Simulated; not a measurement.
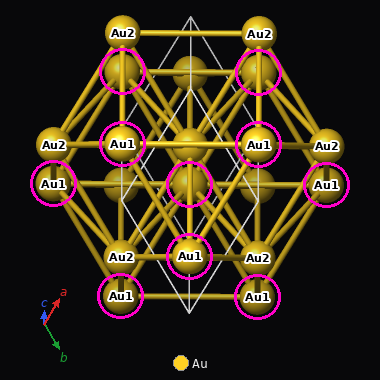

The system is Au (P6_3/mmc, No. 194; 2 atoms in the cell); the picture shows the reference structure. 
- Atom Au1 is moved over a plane while all other atoms and the cell stay fixed (its periodic images move with it) (x along [1 0 0], y along [1 2 0], z along [0 0 1] of the conventional cell).
- Coordinates scanned: (1) shift of Au1 along the Cartesian direction [1 1 0]; (2) shift of Au1 along z.
- The scan uses a 5 × 5 grid; 13 points were computed and 8 follow by symmetry. At 4 points there is no value.
- Points are written as (first, second).
- Energies: meV per cell, counted from the lowest grid point.
- The reference cell is the one listed in the database, not relaxed at this level.
- Computed with DFT r2SCAN, scalar-relativistic, plane waves, PAW. Settings: cutoff 500 eV, k-mesh 18×18×10 in the order of the run's cell vectors, gaussian smearing 0.15 eV, no spin polarisation.

Its coordinates:

```
CELL_PARAMETERS angstrom
2.90000 0.00000 0.00000
-1.45000 2.51147 0.00000
0.00000 0.00000 4.88000
ATOMIC_POSITIONS crystal
Au 0.33333 0.66667 0.75000
Au 0.66667 0.33333 0.25000
```

Range: shift of Au1 along the Cartesian direction [1 1 0] from −0.2 to 0.2 Å; shift of Au1 along z from −0.2 to 0.2 Å.

What will the energy surface look like?

The lowest grid point is at (0.0 Å, 0.0 Å). It is the only kind of minimum in the scanned range. The highest grid point, (−0.2 Å, −0.2 Å), lies 147 meV above the lowest. Near the minimum the curvatures are about 0.36 and 6 eV/Å² along the soft and the stiff direction.

```csv
"second ↓, first →",−0.2,−0.1,0.0,0.1,0.2
0.2,147,132,127,131,140
0.1,43,–,31,–,38
0.0,10,2,0,2,5
−0.1,43,–,31,–,38
−0.2,147,132,127,131,140
```

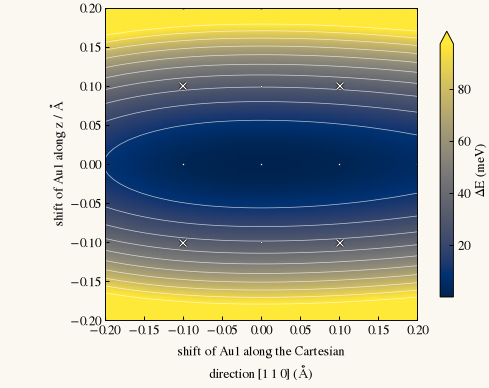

The picture shows a smooth colour map with a few white contour lines, crosses at grid points without a value, dots at the grid points, one colour for all values above the top of the scale. Between grid points the surface is interpolated.
